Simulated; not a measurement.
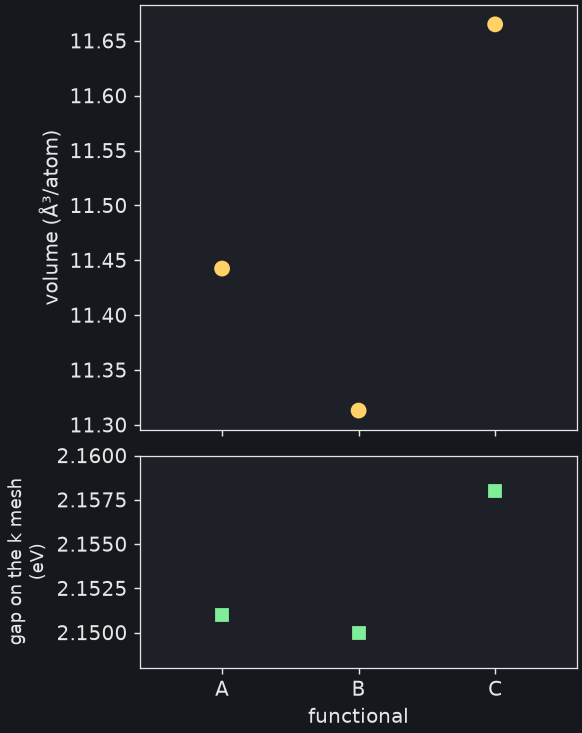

The figure shows the volume by functional, with the gap on the k mesh below, for TiO₂, space group C2/c (No. 15). The labels are replaced by letters. In alphabetical order the cases are: PBE; PBE+D3(BJ); PBEsol.

The cell holds 6 atoms.

Calculation: volume and cell lengths of one structure relaxed by several density functionals; plane waves with PAW datasets, Γ-centred k mesh. All runs: no spin polarisation.

```
       setting     value
   occupations  Gaussian
smearing width   0.02 eV
```

The space group named is that of the starting cell.

Which letter stands for which functional?

Answer. A: PBE+D3(BJ) (11.4 Å³/atom); B: PBEsol (11.3 Å³/atom); C: PBE (11.7 Å³/atom).

Run times: 3 of the runs behind this took 2.1 to 3.6 min of wall time each, on 1 to 2 threads of AMD EPYC (Zen 3) or Intel Xeon at 2.5 GHz (Skylake/Cascade Lake). Shared hosts; development build.
